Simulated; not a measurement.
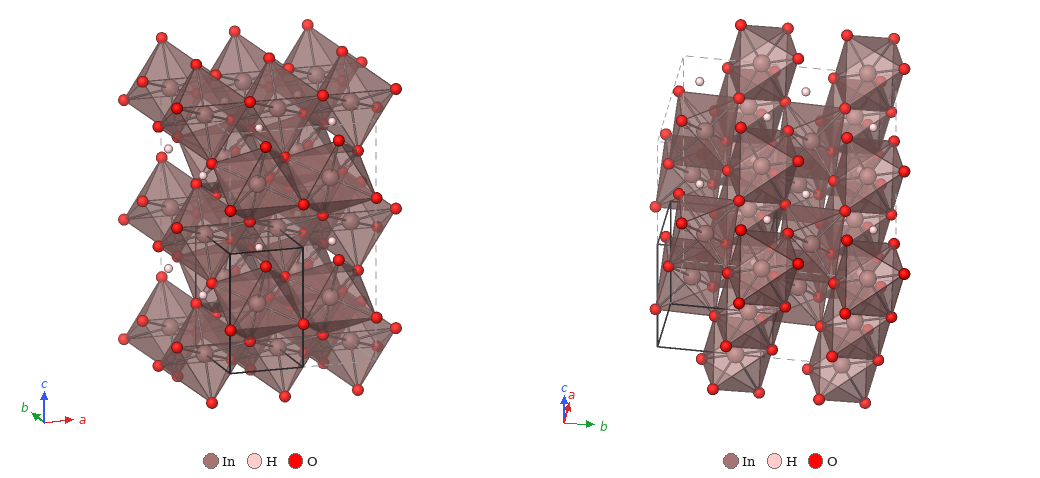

Polyhedra are drawn about In (bonds: In–O below 2.5 Å); other atoms are plain spheres. Two views of the same piece.

System InHO₂ (space group Pmn2_1, No. 31); source of the atomic positions: a calculation's input that goes back to an entry of the Crystallography Open Database (an earlier step may have relaxed or displaced it).

Question: What figure surrounds each In atom, and what does it share with the other drawn polyhedra?

Answer: In: InO6 octahedron, sharing corners with eight neighbours and edges with two neighbours.

Question: How do these polyhedra hang together as a whole?

Answer: They form a three-dimensional framework of corner- and edge-sharing octahedra.

Question: How far apart are the centres of linked polyhedra?

Answer: Centre to centre across a shared corner: 3.77 to 3.92 Å; across a shared edge: 3.27 Å.

The PBEsol single point behind this (16 atoms in its input) took 2.6 s of wall time on 4 threads (processor not recorded). The program was a development build.
